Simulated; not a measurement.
# Run report: ZrO$_{2}$, geometry relaxation

System: ZrO$_{2}$ (6 atoms in the cell).
Method: DFT, PBE, plane-wave PAW, default files, scalar-relativistic, no spin polarisation.

The structure derives from an entry of the Crystallography Open Database. It belongs to a series of runs on one base structure; here: ions relaxed at fixed cell.

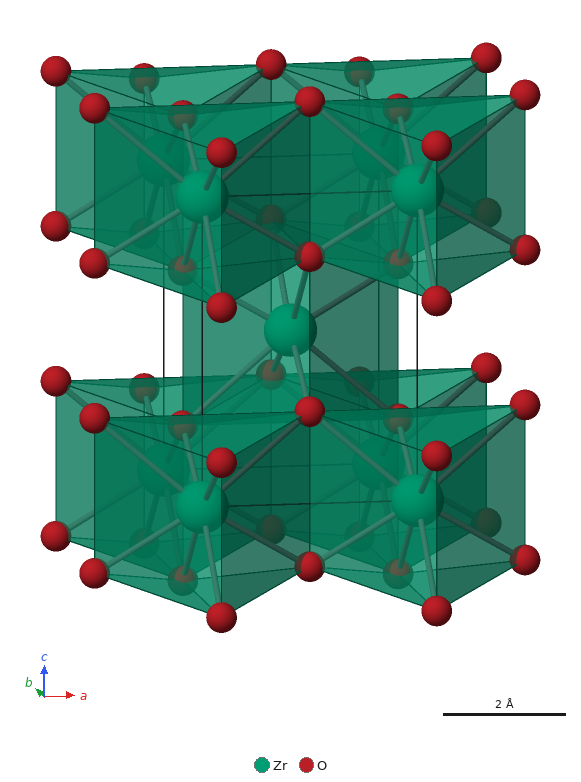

Figure 1. The structure as given in the input (polyhedral view of the cell of the calculation, seen slightly off an axis; polyhedra are completed across the faces of the cell).

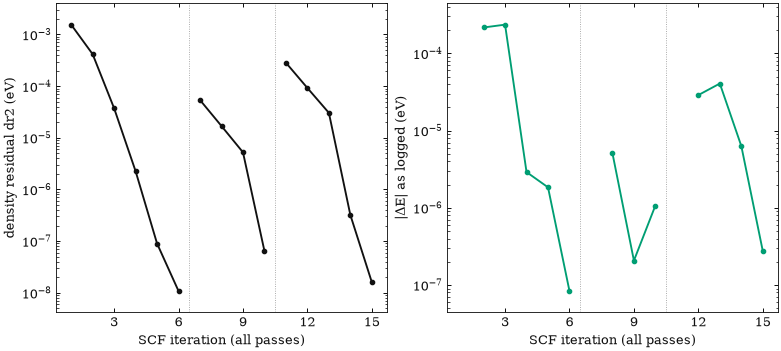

Figure 2. Convergence of the self-consistent field: density residual dr2 and size of the energy change against the SCF iteration. The dotted lines part the SCF passes of the relaxation: geometry steps, rejected trials and re-solves on a re-selected basis. The passes take 6, 4 and 5 iterations.

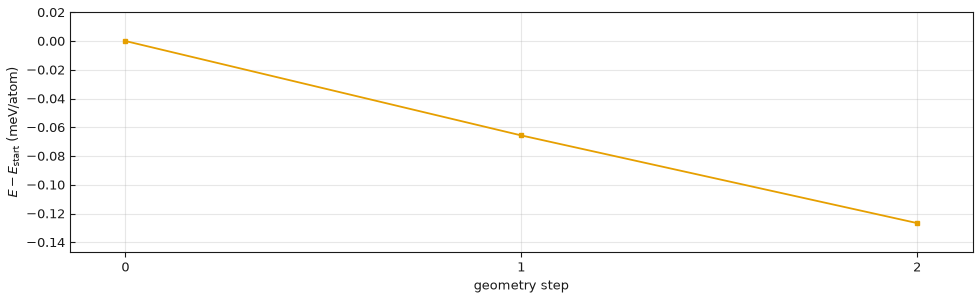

Figure 3. Progress of the relaxation, step by step (the first geometry is step 0 here and step 1 in the log). Over 2 geometry steps the energy falls by 0.1 meV per atom. The largest force component goes from 0.041 to 0.00079 eV/Å. The largest moves, 0.009 Å, are those of O3, O4, O5 and O6. Zr stays in place. The cell stays as it was. Distances before and after: Zr1–O4 2.366 → 2.372 Å, Zr1–O3 2.083 → 2.078 Å. The space group stays P4_2/nmc (No. 137). (Atoms are counted from 1 in the order of the input.)

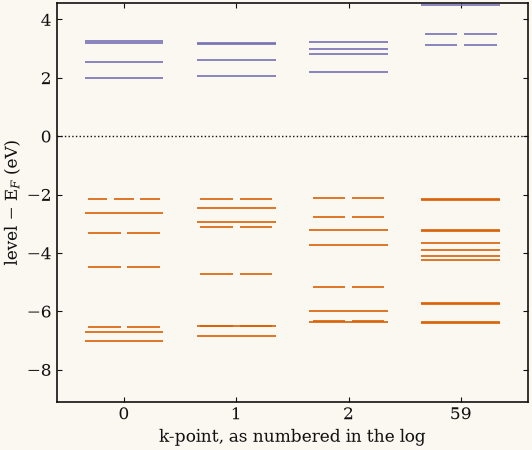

Figure 4. Kohn–Sham levels near the Fermi level (dotted) at the few k-points that the log prints; levels within 0.02 eV of each other stand side by side. Among these points the highest filled and lowest empty levels are 4.10 eV apart; the gap on the full mesh, 4.01 eV, has an edge at a point that isn't printed.

These pictures come from the run below.

## Input
```yaml
crystal:
  lattice:
    - [3.5961, 0.0, 0.0]
    - [0.0, 3.5961, 0.0]
    - [0.0, 0.0, 5.177]
  atoms:
    - { symbol: Zr, position: [0.0, 0.0, 0.0] }
    - { symbol: Zr, position: [0.5, 0.5, 0.5] }
    - { symbol: O, position: [0.0, 0.5, 0.203] }
    - { symbol: O, position: [0.0, 0.5, 0.703] }
    - { symbol: O, position: [0.5, 0.0, 0.297] }
    - { symbol: O, position: [0.5, 0.0, 0.797] }
kpoints:
  mp_grid: { grid: [9, 9, 7] }
scf:
  occupations: { method: fermi_dirac, width: 0.01 }
hamiltonian:
  xc: pbe
  pseudopotentials: { kind: paw }
output:
  forces: true
  stress: true
  populations: true
  efg:
    quadrupole_moments_barn: { Zr: -0.176, O: -0.02558 }
    contact_densities: true
relax:
  f_tol: 0.02
  max_steps: 60
```

Run as:
```bash
dft run input.yaml --threads 1 --pin off --max-ram 3072MiB --backend cpu --events-out ev --progress --plain --runs-dir out
```

## The program's output
```
Warning: output.stress: scf.convergence.dr2_threshold = 1e-7 eV (the SCF's general default) is looser than the 6e-10 eV advised for a printed stress (1e-10 eV for each atom of the cell: 6). What an SCF threshold leaves in a stress goes as its square root, and in the free energy as the threshold itself, and one threshold admits the most on a small cell: of the crystals measured, under no hybrid functional and no lock of the moments, on runs that ended without the residual-converged pass, on stresses that held no estimate of that error, the worst erred by over 100 MPa in a component at 1e-7 eV an atom and by under 5 at 1e-10. Every solve of this run answers to scf.convergence.dr2_threshold, and the tensor of one is reported: a single SCF on the reported geometry and on this run's grids (its basis.xc_grid and basis.ecutrho_ratio typed), with scf.convergence.dr2_threshold at 6e-10 eV or tighter, prints it and tightens no other solve. Else set scf.convergence.dr2_threshold to 6e-10 eV or tighter. The threshold is an SCF's pass mark: one that does not reach it within its budget of iterations ends unconverged, or closes short of it on a stop that the run arms, and scf.convergence.dr2_threshold's page says what that costs each kind of run
Zr: output.efg is read without spin–orbit coupling, which moves field gradients at and beside such atoms by some per cent and up to a factor of two; PAW files take it under magnetization.noncollinear and magnetization.spin_orbit
Engine: dft, aarch64-unknown-linux-gnu
Pseudopotentials: kind: paw
Pseudopotential: Zr, paw, valence charge 12, recommended cutoff 420 eV (normal), Zr.paw
Pseudopotential: O, paw, valence charge 6, recommended cutoff 420 eV (normal), O.paw
Functional definition: PBE
  parameter kappa = 0.804
  parameter beta = 0.06672455060314922
  exchange = pbe_x(kappa = kappa, mu = beta*pi^2/3)
  correlation = pbe_c(beta = beta)
Crystal: 6 atoms, lattice volume = 66.949 Å³
Basis set: ecut = 420 eV, 1297 PW (Γ), exchange–correlation on 50×50×72 points (8 copies of the dense FFT grid, shifted against one another)
Bands: 30, of which v1, the nominal top of the filled ones, is band 24 counted from 1 (23 counted from 0)
Symmetry: 16 space group operations
Space group: P42/nmc (ITA 137), of the structure as read, at distance tolerance 4.1e-5 Å
k-points: 60 of 567
Non-local potential: Zr, projectors of the file, l = 0: 3, l = 1: 2, l = 2: 2, l = 3: 2
Non-local potential: O, projectors of the file, l = 0: 2, l = 1: 2, l = 2: 1
PAW form: soft (Blöchl's): semilocal exchange-correlation on the pseudo side does not see the compensation charge
PAW one-centre angular grid: Zr, 590 points (default); XC on 64 Gauss nodes
PAW one-centre angular grid: O, 110 points (default); XC on 64 Gauss nodes
Initial density: superposition of atomic densities (neutral atoms: chi_scale 0, normalization atom), corrected by the library's trained network
Initial wavefunctions: pseudopotential atomic-orbital guess
Functional: x = pbe(κ = 0.804, μ = 0.2195149727645171), c = pbe(β = 0.06672455060314922)
SCF iter   1: F=—  HF=-10647.804322 eV  |F-HF|=—  |Δ(HF+E_count)|=         —  Δρ=3.24e-3  dr2=1.55e-3  ethr=1.77e-3  ⟨swp⟩=5.8  Hψ=7493  notcnv=0
preconditioner: auto → Resta (q_TF=auto, 2.581 Å⁻¹)  ε∞=4.2  [insulator: Δε(μ)=4.018 eV  Ē_g=16.761 eV  σ=0.010 eV  W_gap=1.00  n_scr=20 (ndim 8)  ℏωp=30.1 eV  f_vac=0.019  D(μ)=0.00/eV (n_scr^D=0)  ε∞_Penn≈4.2]
SCF iter   2: F=—  HF=-10647.804105 eV  |F-HF|=—  |Δ(HF+E_count)|=   2.16e-4  Δρ=1.65e-3  dr2=4.16e-4  ethr=3.22e-6  ⟨swp⟩=2.0  Hψ=3959  notcnv=0  defer=120
SCF iter   3: F=—  HF=-10647.804341 eV  |F-HF|=—  |Δ(HF+E_count)|=   2.35e-4  Δρ=3.02e-4  dr2=3.73e-5  ethr=8.66e-7  ⟨swp⟩=2.0  Hψ=2880  notcnv=0  defer=120
iter 4 did not close the SCF: its close was put off for the readings that it lacked (scf_convergence_deferred on its scf_iter line)
SCF iter   4: F=-10647.804339 eV  HF=-10647.804338 eV  |F-HF|=1.24e-6  |Δ(HF+E_count)|=   2.90e-6  Δρ=7.99e-5  dr2=2.26e-6  ethr=7.78e-8  ⟨swp⟩=2.0  Hψ=2640  notcnv=0  defer=120
iter 5 did not close the SCF: its close was put off for the readings that it lacked (scf_convergence_deferred on its scf_iter line)
SCF iter   5: F=-10647.804340 eV  HF=-10647.804340 eV  |F-HF|=7.67e-8  |Δ(HF+E_count)|=   1.84e-6  Δρ=1.72e-5  dr2=8.97e-8  ethr=4.72e-9  ⟨swp⟩=2.4  Hψ=2820  notcnv=0  defer=120
SCF iter   6: F=-10647.804340 eV  HF=-10647.804340 eV  |F-HF|=1.05e-8  |Δ(HF+E_count)|=   8.35e-8  Δρ=5.68e-6  dr2=1.08e-8  ethr=1.87e-10  ⟨swp⟩=1.6  Hψ=5014  notcnv=0
SCF 1 converged in 6 iterations: F = -10647.804340 eV  dr2 = 1.08e-8
  greatest PAW one-centre occupation: 0.995 electrons in one spin orbital (limit 2), on the Zr atom at site 1 (counted from 0), in its partial waves of l = 0
relax step   1: F+E_penalty+E_count = -10647.80433968 eV  Δ(F+E_penalty+E_count) = +0.000e0 eV  max|allowed force component| = 4.085e-2 eV/Å  Δτ_max = 0.0000 Å  (6 SCF iters, dr2 threshold 1.00e-5 eV, accepted)
Initial density: handed on by an earlier stage of this run
Initial wavefunctions: those handed on with the density
iter 1 solved again at ethr=1.08e-7 eV; its pass at ethr=3.10e-3 eV (dr2=5.19e-5 eV) is discarded
SCF iter   1: F=—  HF=-10647.804730 eV  |F-HF|=—  |Δ(HF+E_count)|=         —  Δρ=3.30e-4  dr2=5.38e-5  ethr=1.08e-7  ⟨swp⟩=2.0  Hψ=5430  notcnv=0  defer=120
preconditioner: auto → Resta (q_TF=auto, 2.581 Å⁻¹)  ε∞=4.2  [insulator: Δε(μ)=4.009 eV  Ē_g=16.762 eV  σ=0.010 eV  W_gap=1.00  n_scr=20 (ndim 8)  ℏωp=30.1 eV  f_vac=0.019  D(μ)=0.00/eV (n_scr^D=0)  ε∞_Penn≈4.2]
SCF iter   2: F=—  HF=-10647.804735 eV  |F-HF|=—  |Δ(HF+E_count)|=   5.09e-6  Δρ=1.94e-4  dr2=1.69e-5  ethr=1.08e-7  ⟨swp⟩=2.2  Hψ=2286  notcnv=0  defer=120
SCF iter   3: F=—  HF=-10647.804735 eV  |F-HF|=—  |Δ(HF+E_count)|=   2.07e-7  Δρ=9.98e-5  dr2=5.24e-6  ethr=3.53e-8  ⟨swp⟩=2.0  Hψ=2640  notcnv=0  defer=120
SCF iter   4: F=-10647.804734 eV  HF=-10647.804734 eV  |F-HF|=4.48e-8  |Δ(HF+E_count)|=   1.07e-6  Δρ=1.29e-5  dr2=6.43e-8  ethr=2.08e-10  ⟨swp⟩=3.2  Hψ=7511  notcnv=0
SCF 2 converged in 4 iterations: F = -10647.804734 eV  dr2 = 6.43e-8
relax step   2: F+E_penalty+E_count = -10647.80473378 eV  Δ(F+E_penalty+E_count) = -3.941e-4 eV  max|allowed force component| = 2.850e-2 eV/Å  Δτ_max = 0.0028 Å  (4 SCF iters, accepted)
SCF iter   1: F=—  HF=-10647.805175 eV  |F-HF|=—  |Δ(HF+E_count)|=         —  Δρ=7.59e-4  dr2=2.84e-4  ethr=5.96e-6  ⟨swp⟩=2.3  Hψ=3978  notcnv=0  defer=120
preconditioner: auto → Resta (q_TF=auto, 2.581 Å⁻¹)  ε∞=4.2  [insulator: Δε(μ)=4.004 eV  Ē_g=16.773 eV  σ=0.010 eV  W_gap=1.00  n_scr=20 (ndim 8)  ℏωp=30.1 eV  f_vac=0.019  D(μ)=0.00/eV (n_scr^D=0)  ε∞_Penn≈4.2]
SCF iter   2: F=—  HF=-10647.805147 eV  |F-HF|=—  |Δ(HF+E_count)|=   2.88e-5  Δρ=4.49e-4  dr2=9.21e-5  ethr=5.92e-7  ⟨swp⟩=1.0  Hψ=2280  notcnv=0  defer=120
SCF iter   3: F=—  HF=-10647.805106 eV  |F-HF|=—  |Δ(HF+E_count)|=   4.06e-5  Δρ=2.41e-4  dr2=3.04e-5  ethr=1.92e-7  ⟨swp⟩=2.0  Hψ=2640  notcnv=0  defer=120
SCF iter   4: F=—  HF=-10647.805100 eV  |F-HF|=—  |Δ(HF+E_count)|=   6.31e-6  Δρ=3.02e-5  dr2=3.20e-7  ethr=6.33e-8  ⟨swp⟩=2.0  Hψ=2640  notcnv=0  defer=120
SCF iter   5: F=-10647.805100 eV  HF=-10647.805100 eV  |F-HF|=1.21e-8  |Δ(HF+E_count)|=   2.76e-7  Δρ=5.56e-6  dr2=1.60e-8  ethr=2.08e-10  ⟨swp⟩=4.0  Hψ=6343  notcnv=0
SCF 3 converged in 5 iterations: F = -10647.805100 eV  dr2 = 1.60e-8
relax step   3: F+E_penalty+E_count = -10647.80510006 eV  Δ(F+E_penalty+E_count) = -3.663e-4 eV  max|allowed force component| = 7.888e-4 eV/Å  Δτ_max = 0.0065 Å  (5 SCF iters, accepted)
NSCF: frozen V_eff on 60 k-points
the band table was solved once a step of the walk had ended and its energy, with any forces and stress, was formed, with the checks that follow a solve (8616 applications of the Hamiltonian). They found nothing against the state; the energy, forces and stress were not computed again (output.eigenvalues in the input reference)
SCF converged after 5 iterations
Free energy (F): -10647.805100 eV
Harris-Foulkes:  -10647.805100 eV  (|F-HF|=1.21e-8)
Internal energy: -10647.805100 eV  (E = F + TS)
E sigma→0 (E₀):  -10647.805100 eV
Fermi energy:    13.340390 eV
--- Per-component energies (eV) ---
  E_band       = -136.312293
  E_kinetic    = 1376.929413
  E_local      = -2329.176222  (includes V_loc(G=0)·N_el)
  E_nonlocal   = 342.997743
  E_hartree    = 769.651005
  E_xc         = -624.222001
  E_vxc        = -766.057309  (∫ρ·V_xc dr)
  E_paw        = -6538.042008  (= ΣΔE_a)
  E_vpaw       = -300.319618  (= ΣTr[D̂ρ^β])
  E_aug_tail   = 0.010073  (compensation charges beyond the density's cutoff)
  E_ewald      = -3645.953102
  E_smearing   = -0.000000  (= −TS)
  E_closure    = 0.000000  (closes the sum)
  Σ components = -10647.805100   (vs F -10647.805100, Δ=0.00e0)
--- Forces (eV/Å), atoms counted from 1 ---
  atom   1  Zr     0.00000000     0.00000000    -0.00000000
  atom   2  Zr     0.00000000     0.00000000     0.00000000
  atom   3  O      0.00000000     0.00000000     0.00078879
  atom   4  O      0.00000000     0.00000000     0.00078879
  atom   5  O      0.00000000     0.00000000    -0.00078879
  atom   6  O      0.00000000     0.00000000    -0.00078879
  max |Σ_I F_I| component: 6.94e-18 eV/Å
--- Stress (GPa, compression-positive) ---
        5.255093       0.000000       0.000000
        0.000000       5.255093       0.000000
        0.000000       0.000000       6.604255
  P = ⅓ Tr σ = 5.7048 GPa (57.048 kbar)
--- PAW observables at the nuclei: V_zz in 10²¹ V/m², potentials from the cell's mean, atoms counted from 1 ---
  atom   1  Zr V_zz =    +5.228611   η = 0.0000   by run symmetry: allowed   C_q = -22.2512 MHz
            electrostatic potential = -5926.359406 V   contact ρ = 490527.916644 e/Å³
  atom   2  Zr V_zz =    +5.228611   η = 0.0000   by run symmetry: allowed   C_q = -22.2512 MHz
            electrostatic potential = -5926.359406 V   contact ρ = 490527.916644 e/Å³
  atom   3  O  V_zz =    +0.923953   η = 0.0333   by run symmetry: allowed   C_q = -0.5715 MHz
            electrostatic potential = -628.738012 V   contact ρ = 2156.761376 e/Å³
  atom   4  O  V_zz =    +0.923953   η = 0.0333   by run symmetry: allowed   C_q = -0.5715 MHz
            electrostatic potential = -628.738012 V   contact ρ = 2156.761376 e/Å³
  atom   5  O  V_zz =    +0.923953   η = 0.0333   by run symmetry: allowed   C_q = -0.5715 MHz
            electrostatic potential = -628.738012 V   contact ρ = 2156.761376 e/Å³
  atom   6  O  V_zz =    +0.923953   η = 0.0333   by run symmetry: allowed   C_q = -0.5715 MHz
            electrostatic potential = -628.738012 V   contact ρ = 2156.761376 e/Å³
--- Band table (eV; the first three rows and the last of 60) ---
  k-point 0: bands = ["-36.0938", "-36.0380", "-14.6689", "-14.1193", "-14.1193", "-13.9960", "-13.9634", "-13.9634", "-6.2826", "-5.0583", "-4.3657", "-4.0735", "6.3290", "6.6342", "6.7886", "6.7886", "8.8625", "8.8625", "10.0184", "10.0184", "10.7221", "11.1846", "11.1846", "11.2019", "15.3356", "15.8752", "16.5178", "16.5876", "17.9735", "18.2785"]
  k-point 1: bands = ["-36.0910", "-36.0408", "-14.6398", "-14.1117", "-14.1117", "-14.0344", "-13.9712", "-13.9712", "-6.1931", "-5.0150", "-4.4746", "-4.1250", "6.4966", "6.8245", "6.8463", "6.8463", "8.6174", "8.6174", "10.2263", "10.2263", "10.3988", "10.8933", "11.2013", "11.2013", "15.3879", "15.9569", "16.5129", "16.5348", "18.2342", "18.5716"]
  k-point 2: bands = ["-36.0833", "-36.0485", "-14.5561", "-14.1387", "-14.0904", "-14.0904", "-13.9930", "-13.9930", "-5.9417", "-4.8907", "-4.7635", "-4.2727", "6.9808", "7.0181", "7.0181", "7.3639", "8.1592", "8.1592", "9.6061", "10.1143", "10.5589", "10.5589", "11.2382", "11.2382", "15.5387", "16.1690", "16.3126", "16.5817", "18.8399", "19.2632"]
  k-point 59: bands = ["-36.0331", "-36.0327", "-14.5328", "-14.5225", "-14.4307", "-14.4140", "-14.1309", "-14.1306", "-4.5971", "-4.5739", "-4.4648", "-4.4332", "6.9327", "6.9707", "7.5799", "7.6304", "9.0899", "9.2475", "9.4513", "9.6732", "10.0912", "10.1271", "11.1584", "11.1859", "16.4535", "16.4602", "16.8440", "16.8580", "17.8244", "17.9419"]
--- Relaxed structure (3 steps of the walk, 3 accepted, 0 SCFs on fresh bases) ---
  F+E_penalty+E_count = -10647.80510006 eV   max|allowed force component| = 7.888e-4 eV/Å
  atoms:
    - { symbol: Zr, position: [-3.138051157613515e-37, 7.845127894033788e-38, 2.7923563775301106e-20] }
    - { symbol: Zr, position: [0.5, 0.5, 0.5] }
    - { symbol: O, position: [1.7782289893143253e-36, 0.5, 0.2011897489772203] }
    - { symbol: O, position: [-1.1506187577916222e-36, 0.5, 0.7011897489772203] }
    - { symbol: O, position: [0.5, -1.3075213156722976e-37, 0.2988102510227797] }
    - { symbol: O, position: [0.5, 2.8765468944790555e-37, 0.7988102510227798] }
--- Löwdin populations: 6 sites ---
  site symbol       q [e]
     0     Zr     10.5528
     1     Zr     10.5528
     2      O      6.6738
     3      O      6.6738
     4      O      6.6738
     5      O      6.6738
  spilling = 0.004146 (of n_electrons = 48.000000)
```

## File populations.tsv
```
# site	symbol	l	j	q
# orbitals = lowdin
# n_electrons = 48.000000
# spilling = 0.004146
0	Zr	0_4S	-	1.952353
0	Zr	0_5S	-	0.414761
0	Zr	1_4P	-	5.979019
0	Zr	2_4D	-	2.206688
1	Zr	0_4S	-	1.952353
1	Zr	0_5S	-	0.414761
1	Zr	1_4P	-	5.979019
1	Zr	2_4D	-	2.206688
2	O	0_2S	-	1.717638
2	O	1_2P	-	4.956206
3	O	0_2S	-	1.717638
3	O	1_2P	-	4.956206
4	O	0_2S	-	1.717638
4	O	1_2P	-	4.956206
5	O	0_2S	-	1.717638
5	O	1_2P	-	4.956206
```

## Trajectory as extended XYZ (Å, eV, eV/Å), 3 frames, from step=1 to step=3
```
6
Lattice="3.5961 0.0000 0.0000 0.0000 3.5961 0.0000 0.0000 0.0000 5.1770" Properties=species:S:1:pos:R:3:forces:R:3 step=1 energy=-10647.80434
Zr    0.0000    0.0000    0.0000    0.0000   0.0000   0.0000
Zr    1.7980    1.7980    2.5885    0.0000   0.0000   0.0000
O     0.0000    1.7980    1.0509    0.0000   0.0000  -0.0409
O     0.0000    1.7980    3.6394    0.0000   0.0000  -0.0409
O     1.7980    0.0000    1.5376    0.0000   0.0000   0.0409
O     1.7980    0.0000    4.1261    0.0000   0.0000   0.0409
6
Lattice="3.5961 0.0000 0.0000 0.0000 3.5961 0.0000 0.0000 0.0000 5.1770" Properties=species:S:1:pos:R:3:forces:R:3 step=2 energy=-10647.80473
Zr    0.0000    0.0000    0.0000    0.0000   0.0000   0.0000
Zr    1.7980    1.7980    2.5885    0.0000   0.0000   0.0000
O     0.0000    1.7980    1.0481    0.0000   0.0000  -0.0285
O     0.0000    1.7980    3.6366    0.0000   0.0000  -0.0285
O     1.7980    0.0000    1.5404    0.0000   0.0000   0.0285
O     1.7980    0.0000    4.1289    0.0000   0.0000   0.0285
6
Lattice="3.5961 0.0000 0.0000 0.0000 3.5961 0.0000 0.0000 0.0000 5.1770" Properties=species:S:1:pos:R:3:forces:R:3 step=3 energy=-10647.80510
Zr    0.0000    0.0000    0.0000    0.0000   0.0000   0.0000
Zr    1.7980    1.7980    2.5885    0.0000   0.0000   0.0000
O     0.0000    1.7980    1.0416    0.0000   0.0000   0.0008
O     0.0000    1.7980    3.6301    0.0000   0.0000   0.0008
O     1.7980    0.0000    1.5469    0.0000   0.0000  -0.0008
O     1.7980    0.0000    4.1354    0.0000   0.0000  -0.0008
```

## Key numbers

```tsv
quantity	value
outcome	converged
space group (tolerance 0.01 Å)	P4₂/nmc (137)
electrons treated	48
free energy	−10647.8051 eV
Fermi energy	13.340 eV
gap on the k-point mesh	4.01 eV
pressure	5.70 GPa
final volume	66.95 Å³
field gradient V_zz (10²¹ V/m²)	Zr 5.23, Zr 5.23, O 0.92, O 0.92, O 0.92, O 0.92
largest force (length of the vector) at the end	0.001 eV/Å
final cell	a = 3.596 Å, b = 3.596 Å, c = 5.177 Å, α = 90.00°, β = 90.00°, γ = 90.00°
hardware	1 thread of Arm Neoverse N1, 54 GiB of memory available, shared host
wall time	37 s
peak memory	0.44 GiB
```

## Remarks

Warnings of the run: the field gradients leave out spin–orbit coupling; the SCF threshold is looser than advised for the printed stress. The cell is under a pressure of 5.7 GPa at this level, so it is not at its equilibrium volume.
